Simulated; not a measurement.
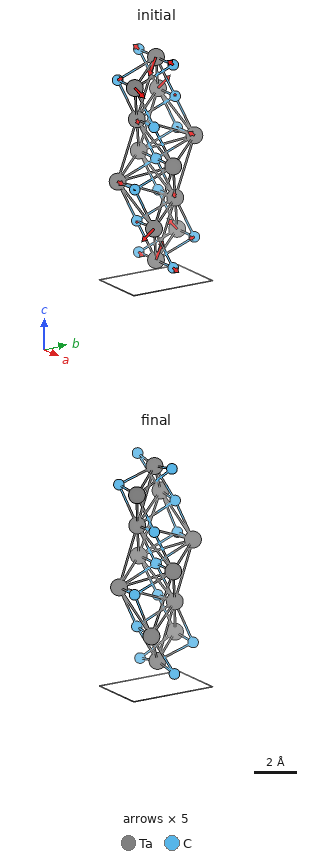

The structure of a slab of composition TaC (cut from the Fm-3m phase) before (top) and after (bottom) a relaxation, at one scale. The red arrows give the displacements, 5 times their true length.

A ball-and-stick model of the cell of the calculation, outlined in the plane, without the vacuum (origin shifted), seen slightly off an axis.

The slab is the (2 1 0) face of TaC.

These are results of DFT PBE, scalar-relativistic, plane waves, PAW, not measurements.

The input:
```yaml
crystal:
  lattice:
    - [4.4752580276, 0.0, 0.0]
    - [-2.2376290138, 5.0034905833, 0.0]
    - [0.0, 0.0, 25.0069811666]
  atoms:
    - { symbol: Ta, position: [0.7, 0.4, 0.2999162494] }
    - { symbol: C, position: [0.2, 0.4, 0.2999162494] }
    - { symbol: Ta, position: [0.4, 0.8, 0.3399329995] }
    - { symbol: C, position: [0.9, 0.8, 0.3399329995] }
    - { symbol: Ta, position: [0.1, 0.2, 0.3799497496] }
    - { symbol: C, position: [0.6, 0.2, 0.3799497496] }
    - { symbol: Ta, position: [0.8, 0.6, 0.4199664998] }
    - { symbol: C, position: [0.3, 0.6, 0.4199664998] }
    - { symbol: Ta, position: [0.5, 0.0, 0.4599832499] }
    - { symbol: C, position: [0.0, 0.0, 0.4599832499] }
    - { symbol: Ta, position: [0.2, 0.4, 0.5] }
    - { symbol: C, position: [0.7, 0.4, 0.5] }
    - { symbol: Ta, position: [0.9, 0.8, 0.5400167501] }
    - { symbol: C, position: [0.4, 0.8, 0.5400167501] }
    - { symbol: Ta, position: [0.6, 0.2, 0.5800335002] }
    - { symbol: C, position: [0.1, 0.2, 0.5800335002] }
    - { symbol: Ta, position: [0.3, 0.6, 0.6200502504] }
    - { symbol: C, position: [0.8, 0.6, 0.6200502504] }
    - { symbol: Ta, position: [0.0, 0.0, 0.6600670005] }
    - { symbol: C, position: [0.5, 0.0, 0.6600670005] }
    - { symbol: Ta, position: [0.7, 0.4, 0.7000837506] }
    - { symbol: C, position: [0.2, 0.4, 0.7000837506] }
basis:
  ecutwfc: 420
kpoints:
  mp_grid: { grid: [9, 7, 1] }
hamiltonian:
  xc: pbe
scf:
  occupations: { method: gaussian, width: 0.1 }
output:
  forces: true
  eigenvalues: true
  write_density: true
  write_potential: true
  elf: true
  volumetric_format: npy
relax:
  adjacent_minimum: "off"
  f_tol: 0.02
  max_steps: 60
efield:
  axis: 3
  dipole_correction: true
  ramp_width: 0.04
```

Launched with:
```bash
dft run input.yaml --threads 8 --pin off --max-ram 15360MiB --backend cpu --events-out ev --progress --plain --runs-dir out
```

Question: What changed between the two?

Answer: Over 6 geometry steps the energy falls by 1.976 eV per cell of the calculation. Largest force component: 3.9 eV/Å at the start, 0.014 eV/Å at the end. The largest moves, 0.21 Å, are those of Ta1 and Ta21. Ta1 goes at 22° to the normal (+c side). By element the largest moves are Ta 0.21 Å, C 0.09 Å. The cell doesn't change. Among the contacts that change: C20–Ta21 2.238 → 2.015 Å, Ta11–Ta17 3.164 → 3.327 Å, C16–Ta17 2.238 → 2.399 Å, C18–Ta21 2.238 → 2.078 Å. Among the angles between lasting bonds that change: Ta1–C2–Ta1 180.0° → 167.3°, Ta1–C6–Ta3 90.0° → 99.3°, Ta5–C6–Ta5 180.0° → 171.6°. The run took 5.2 min on 8 threads of Arm Neoverse V2, with other jobs on the host, peak memory 3.4 GiB.
